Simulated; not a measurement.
# From Si to Sb

System: Si (4 atoms in the cell).
Method of run 1: DFT PBEsol, scalar-relativistic, plane waves, PAW, no spin polarisation.
System of run 2: Sb (Cmce, 4 atoms in the cell).

On run 1: The structure was made by swapping elements on the sites of another compound; it need not be a known phase. On run 2: The structure was made by swapping elements on the sites of another compound; it need not be a known phase. It belongs to a series of runs on one base structure; here: P -> Sb on all its sites, cell and atoms relaxed. Text and figures count atoms from 1; the logs count them from 0 in places.

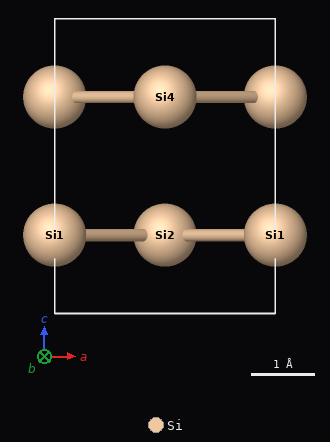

**Figure 1.** The structure as given in the input (ball-and-stick view of the reduced cell, along the b axis; atoms are numbered from 1 in the order of the input). Near neighbours in the crystal (not all of them lie inside the picture): Si has 5 Si at 2.52 to 2.53 Å.

### Input file, run 1
```yaml
crystal:
  lattice:
    - [1.7815155926, -4.7536166992, 0.0]
    - [1.7815155926, 4.7536166992, 0.0]
    - [0.0, 0.0, 3.5566768322]
  atoms:
    - { symbol: Si, position: [0.1329413907, 0.8670586093, 1.0000204565] }
    - { symbol: Si, position: [0.6329413907, 0.3670586093, 0.4999795435] }
    - { symbol: Si, position: [0.8670586093, 0.1329413907, -2.04565e-05] }
    - { symbol: Si, position: [0.3670586093, 0.6329413907, 0.5000204565] }
basis:
  ecutwfc: 420
kpoints:
  mp_grid: { grid: [12, 12, 12] }
hamiltonian:
  xc: pbesol
scf:
  occupations: { method: gaussian, width: 0.1 }
output:
  forces: true
  stress: true
  eigenvalues: true
relax:
  adjacent_minimum: "off"
  f_tol: 0.01
  max_steps: 60
  cell: { stress_tol: 0.1 }
```

Launched with:
```bash
dft run input.yaml --threads 1 --pin off --max-ram 2560MiB --backend cpu --events-out ev --progress --plain --runs-dir out
```

Hardware: 1 thread of Arm Neoverse V2, 24 GiB of memory available, shared host.

### Output, shortened to warnings, some set-up lines, iterations and results (run 1)
```
Basis set: ecut = 420 eV, 1177 PW (Γ), exchange–correlation on 72×72×48 points (8 copies of the dense FFT grid, shifted against one another)
Symmetry: 8 space group operations
k-points: 301 of 1728
Initial density: superposition of atomic densities (neutral atoms: chi_scale 0, normalization atom), corrected by the library's trained network
[...]
SCF iter   1: F=—  HF=-2484.431791 eV  |F-HF|=—  |Δ(HF+E_count)|=         —  Δρ=2.48e-3  dr2=8.92e-3  ethr=1.77e-3  ⟨swp⟩=5.9  Hψ=24194  notcnv=0
SCF iter   2: F=—  HF=-2484.430876 eV  |F-HF|=—  |Δ(HF+E_count)|=   9.14e-4  Δρ=1.42e-3  dr2=2.90e-3  ethr=5.58e-5  ⟨swp⟩=1.0  Hψ=6032  notcnv=0
SCF iter   3: F=—  HF=-2484.430380 eV  |F-HF|=—  |Δ(HF+E_count)|=   4.96e-4  Δρ=9.46e-5  dr2=6.44e-6  ethr=1.81e-5  ⟨swp⟩=2.3  Hψ=5233  notcnv=0
SCF iter   4: F=—  HF=-2484.430445 eV  |F-HF|=—  |Δ(HF+E_count)|=   6.50e-5  Δρ=2.16e-5  dr2=5.50e-7  ethr=4.02e-8  ⟨swp⟩=2.2  Hψ=5935  notcnv=0
SCF iter   5: F=-2484.430445 eV  HF=-2484.430445 eV  |F-HF|=7.14e-11  |Δ(HF+E_count)|=   1.12e-7  Δρ=2.34e-6  dr2=2.32e-9  ethr=3.43e-9  ⟨swp⟩=2.1  Hψ=5325  notcnv=0
[... 46 lines ...]
SCF iter   4: F=—  HF=-2484.480098 eV  |F-HF|=—  |Δ(HF+E_count)|=  8.26e-10  Δρ=3.48e-7  dr2=1.61e-10  ethr=2.37e-11  ⟨swp⟩=2.0  Hψ=5314  notcnv=0
SCF iter   5: F=-2484.480098 eV  HF=-2484.480098 eV  |F-HF|=4.55e-13  |Δ(HF+E_count)|=  3.09e-11  Δρ=1.49e-7  dr2=7.37e-12  ethr=1.01e-12  ⟨swp⟩=2.1  Hψ=5268  notcnv=0
SCF iter   6: F=-2484.480098 eV  HF=-2484.480098 eV  |F-HF|=1.82e-12  |Δ(HF+E_count)|=  4.55e-13  Δρ=1.60e-8  dr2=9.92e-14  ethr=1.00e-12  ⟨swp⟩=2.0  Hψ=10818  notcnv=0
SCF 7 converged in 6 iterations: F = -2484.480098 eV  dr2 = 9.92e-14
relax step   7: F+E_penalty+E_count = -2484.48009769 eV  Δ(F+E_penalty+E_count) = -3.633e-4 eV  max|allowed force component| = 1.158e-3 eV/Å  Δτ_max = 0.0000 Å  P = -0.032 …
basis re-selected at this cell: Δ(F+E_penalty+E_count) = -3.633e-4 eV, ΔP = +0.009 GPa vs the last step (what re-selecting the basis moved, of the pressure what is left beyond the Pulay correction that the steps carried, after the strain that the cell walked since its last selection, with what the …
SCF converged after 6 iterations
Free energy (F): -2484.480098 eV
Harris-Foulkes:  -2484.480098 eV  (|F-HF|=1.82e-12)
Internal energy: -2484.471438 eV  (E = F + TS)
E sigma→0 (E₀):  -2484.475768 eV
Entropy (-TS):   -0.008660 eV (-2.165 meV/atom)
Fermi energy:    9.503249 eV
--- Per-component energies (eV) ---
  E_band       = 65.528699
  E_kinetic    = 163.305805
  E_local      = -11.718948  (includes V_loc(G=0)·N_el)
  E_nonlocal   = 102.813840
  E_hartree    = 5.079092
  E_xc         = -221.611429
  E_vxc        = -190.927699  (∫ρ·V_xc dr)
  E_paw        = -1993.879455  (= ΣΔE_a)
  E_vpaw       = -8.102511  (= ΣTr[D̂ρ^β])
  E_aug_tail   = 0.000027  (compensation charges beyond the density's cutoff)
  E_ewald      = -528.586613
  E_core_change = 0.126243  (= ΣΔE_core)
  E_smearing   = -0.008660  (= −TS)
  E_closure    = -0.000000  (closes the sum)
  Σ components = -2484.480098   (vs F -2484.480098, Δ=0.00e0)
--- Forces (eV/Å), atoms counted from 1 ---
  atom   1  Si     0.00000000    -0.00115843     0.00004004
  atom   2  Si     0.00000000    -0.00115843    -0.00004004
  atom   3  Si    -0.00000000     0.00115843    -0.00004004
  atom   4  Si    -0.00000000     0.00115843     0.00004004
  max |Σ_I F_I| component: 8.33e-17 eV/Å
--- Stress (GPa, compression-positive) ---
       -0.068544       0.000000      -0.000000
        0.000000      -0.009655       0.000000
       -0.000000       0.000000      -0.017975
  P = ⅓ Tr σ = -0.0321 GPa (-0.321 kbar)
--- Relaxed structure (6 steps of the walk, 6 accepted, 1 SCFs on fresh bases) ---
  F+E_penalty+E_count = -2484.48009769 eV   max|allowed force component| = 1.158e-3 eV/Å   (the final SCF, on the basis selected at the relaxed cell)
  cell:  # Å, volume = 61.5900 Å³
    - [1.761427682934858, -4.942799944418026, 0.0]
    - [1.761427682934858, 4.942799944418026, 0.0]
    - [0.0, 0.0, 3.5370600536158547]
  atoms:
    - { symbol: Si, position: [0.12649105839068453, 0.8735089416093154, 0.9999986284050026] }
[...]
```

The input of run 2 differs as follows (lines with − go, lines with + come):
```diff
-    - [1.7815155926, -4.7536166992, 0.0]
-    - [1.7815155926, 4.7536166992, 0.0]
-    - [0.0, 0.0, 3.5566768322]
+    - [2.1782385551, -6.003299447, 0.0]
+    - [2.1782385551, 6.003299447, 0.0]
+    - [0.0, 0.0, 4.5422400259]
-    - { symbol: Si, position: [0.1329413907, 0.8670586093, 1.0000204565] }
-    - { symbol: Si, position: [0.6329413907, 0.3670586093, 0.4999795435] }
-    - { symbol: Si, position: [0.8670586093, 0.1329413907, -2.04565e-05] }
-    - { symbol: Si, position: [0.3670586093, 0.6329413907, 0.5000204565] }
+    - { symbol: Sb, position: [0.1181146613, 0.8818853387, 0.9643997577] }
+    - { symbol: Sb, position: [0.6181146613, 0.3818853387, 0.5356002423] }
+    - { symbol: Sb, position: [0.8818853387, 0.1181146613, 0.0356002423] }
+    - { symbol: Sb, position: [0.3818853387, 0.6181146613, 0.4643997577] }
-  mp_grid: { grid: [12, 12, 12] }
+  mp_grid: { grid: [10, 10, 10] }
```

Predict how the results change.

The total energies belong to different systems, so their difference says nothing on which is more stable or more accurate. The volume per atom goes from 15.40 to 29.71 Å³. The SCF takes 32 iterations over all geometry steps against 42. The irreducible k-points go from 301 to 186. On the same kind of shared host run 2 took about 2.7 times as long.

### Output, shortened to warnings, some set-up lines, iterations and results (run 2)
```
Basis set: ecut = 420 eV, 2341 PW (Γ), exchange–correlation on 90×90×64 points (8 copies of the dense FFT grid, shifted against one another)
Symmetry: 8 space group operations
k-points: 186 of 1000
Initial density: superposition of atomic densities (neutral atoms: chi_scale 0, normalization atom), corrected by the library's trained network
[...]
SCF iter   1: F=—  HF=-25632.139677 eV  |F-HF|=—  |Δ(HF+E_count)|=         —  Δρ=2.64e-3  dr2=5.77e-3  ethr=1.77e-3  ⟨swp⟩=7.4  Hψ=28304  notcnv=0
SCF iter   2: F=—  HF=-25632.134586 eV  |F-HF|=—  |Δ(HF+E_count)|=   5.09e-3  Δρ=1.56e-3  dr2=2.49e-3  ethr=9.62e-6  ⟨swp⟩=2.0  Hψ=9879  notcnv=0
SCF iter   3: F=—  HF=-25632.133999 eV  |F-HF|=—  |Δ(HF+E_count)|=   5.87e-4  Δρ=4.10e-4  dr2=1.59e-4  ethr=4.15e-6  ⟨swp⟩=2.0  Hψ=12009  notcnv=0
SCF iter   4: F=—  HF=-25632.133966 eV  |F-HF|=—  |Δ(HF+E_count)|=   3.31e-5  Δρ=2.66e-4  dr2=9.82e-5  ethr=2.65e-7  ⟨swp⟩=2.0  Hψ=12012  notcnv=0
SCF iter   5: F=—  HF=-25632.133926 eV  |F-HF|=—  |Δ(HF+E_count)|=   4.00e-5  Δρ=1.11e-4  dr2=2.02e-5  ethr=1.64e-7  ⟨swp⟩=2.8  Hψ=12198  notcnv=0
[... 34 lines ...]
SCF iter   2: F=—  HF=-25632.137307 eV  |F-HF|=—  |Δ(HF+E_count)|=   2.58e-6  Δρ=5.93e-6  dr2=5.56e-9  ethr=3.06e-11  ⟨swp⟩=3.2  Hψ=13941  notcnv=0
SCF iter   3: F=—  HF=-25632.137307 eV  |F-HF|=—  |Δ(HF+E_count)|=   1.47e-8  Δρ=6.43e-7  dr2=2.14e-10  ethr=9.27e-12  ⟨swp⟩=2.5  Hψ=11889  notcnv=0
SCF iter   4: F=-25632.137307 eV  HF=-25632.137307 eV  |F-HF|=5.46e-11  |Δ(HF+E_count)|=  2.91e-11  Δρ=2.20e-7  dr2=5.31e-11  ethr=1.00e-12  ⟨swp⟩=5.9  Hψ=24680  notcnv=0
SCF 6 converged in 4 iterations: F = -25632.137307 eV  dr2 = 5.31e-11
relax step   6: F+E_penalty+E_count = -25632.13730684 eV  Δ(F+E_penalty+E_count) = -5.192e-6 eV  max|allowed force component| = 8.587e-4 eV/Å  Δτ_max = 0.0000 Å  P = +0.001 …
basis re-selected at this cell: Δ(F+E_penalty+E_count) = -5.192e-6 eV, ΔP = -0.000 GPa vs the last step (what re-selecting the basis moved, of the pressure what is left beyond the Pulay correction that the steps carried, after the strain that the cell walked since its last selection, with what the …
SCF converged after 4 iterations
Free energy (F): -25632.137307 eV
Harris-Foulkes:  -25632.137307 eV  (|F-HF|=5.46e-11)
Internal energy: -25632.133876 eV  (E = F + TS)
E sigma→0 (E₀):  -25632.135591 eV
Entropy (-TS):   -0.003431 eV (-0.858 meV/atom)
Fermi energy:    9.711963 eV
--- Per-component energies (eV) ---
  E_band       = -669.112447
  E_kinetic    = 829.830268
  E_local      = -6311.302595  (includes V_loc(G=0)·N_el)
  E_nonlocal   = 1456.196756
  E_hartree    = 2859.184451
  E_xc         = -550.122988
  E_vxc        = -386.683091  (∫ρ·V_xc dr)
  E_paw        = -17998.192764  (= ΣΔE_a)
  E_vpaw       = -1975.522967  (= ΣTr[D̂ρ^β])
  E_aug_tail   = -0.000007  (compensation charges beyond the density's cutoff)
  E_ewald      = -5919.054425
  E_core_change = 1.327428  (= ΣΔE_core)
  E_smearing   = -0.003431  (= −TS)
  E_closure    = -0.000000  (closes the sum)
  Σ components = -25632.137307   (vs F -25632.137307, Δ=0.00e0)
--- Forces (eV/Å), atoms counted from 1 ---
  atom   1  Sb     0.00000000    -0.00075115    -0.00085868
  atom   2  Sb     0.00000000    -0.00075115     0.00085868
  atom   3  Sb     0.00000000     0.00075115     0.00085868
  atom   4  Sb     0.00000000     0.00075115    -0.00085868
  max |Σ_I F_I| component: 0.00e0 eV/Å
--- Stress (GPa, compression-positive) ---
       -0.002298       0.000000       0.000000
        0.000000       0.011713       0.000000
        0.000000       0.000000      -0.006410
  P = ⅓ Tr σ = 0.0010 GPa (0.010 kbar)
--- Relaxed structure (5 steps of the walk, 5 accepted, 1 SCFs on fresh bases) ---
  F+E_penalty+E_count = -25632.13730684 eV   max|allowed force component| = 8.587e-4 eV/Å   (the final SCF, on the basis selected at the relaxed cell)
  cell:  # Å, volume = 118.8301 Å³
    - [2.159405082853635, -6.001278471675801, 0.0]
    - [2.159405082853635, 6.001278471675801, 0.0]
    - [0.0, 0.0, 4.584779904225502]
  atoms:
    - { symbol: Sb, position: [0.11873340408478134, 0.8812665959152186, 0.962734063297997] }
[...]
```

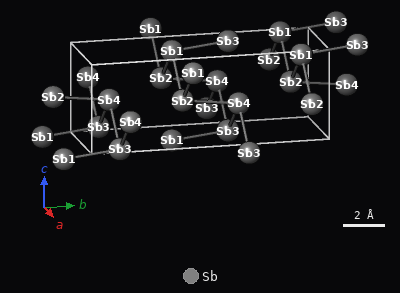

**Figure 2.** The input structure of run 2 (ball-and-stick view of the cell 2 times as large as that of the calculation, set on its symmetry axes, seen slightly off an axis; bonded neighbours outside the cell are drawn too; atoms are numbered from 1 in the order of the input).

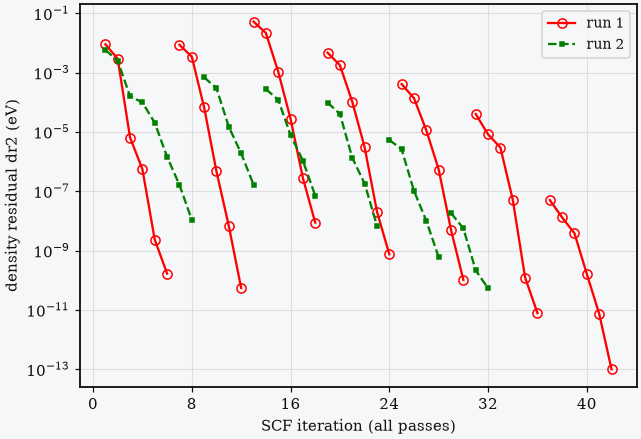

**Figure 3.** Convergence of the two runs: density residual dr2 against the SCF iteration. A break in a curve parts two SCF passes. Run 1 takes 42 iterations in all, and run 2 takes 32.

### The two runs side by side

```tsv
quantity	run 1	run 2
outcome	converged	converged
free energy per atom (eV)	−621.1200	−6408.0343
energy per atom, smearing taken to zero (eV)	−621.1189	−6408.0339
gap on the mesh (eV)	0.00	0.00
pressure (GPa)	−0.03	0.00
volume per atom (Å³)	15.40	29.71
largest force (eV/Å)	0.001	0.001
SCF iterations	42	32
irreducible k-points	301	186
wall time (shared host)	72 s	3.3 min
```
